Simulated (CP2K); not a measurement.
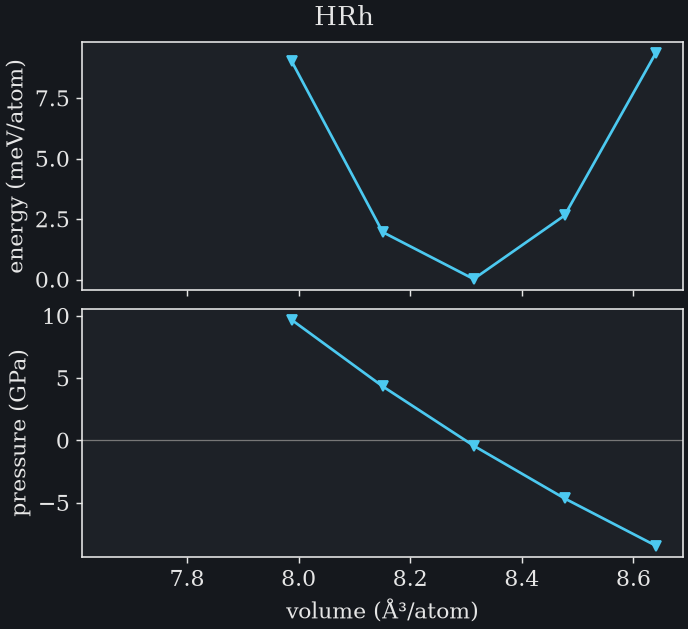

The figure shows the energy and pressure against volume for HRh, space group Fm-3m (No. 225).

Cell as given: a = 2.846 Å, b = 2.846 Å, c = 2.846 Å, α = 60.00°, β = 60.00°, γ = 60.00°; 2 atoms.

Computed with CP2K 2026.2: DFT in Gaussian orbitals with a plane-wave density, no spin polarisation; energies at scaled volumes of the given cell, shape and fractions fixed, counted from the fit's minimum, third-order Birch-Murnaghan fit. Level: PBE.

k mesh 11×11×11; occupations Fermi–Dirac; smearing width 0.05 eV; potentials GTH PBE with UZH TZVP basis; density cutoff 7483 eV; program settings ngrids 4, basis sets Rh TZVP-MOLOPT-PBE-GTH-q17, basis sets H TZVP-MOLOPT-PBE-GTH-q1, cutoff ry 550 Ry, rel cutoff ry 60 Ry.

The points at volume 7.6616 Å³/atom and 7.8247 Å³/atom are left out of the plot. What values does the calculation give there?

```csv
volume (Å³/atom),energy (meV/atom),pressure (GPa)
7.6616,41.09,22.35
7.8247,21.83,15.64
```

Timing: the PBE equation of state behind this (2 atoms in its input) took 14 min on one thread of Arm Neoverse V2. The host was shared with other jobs, which can slow a run.
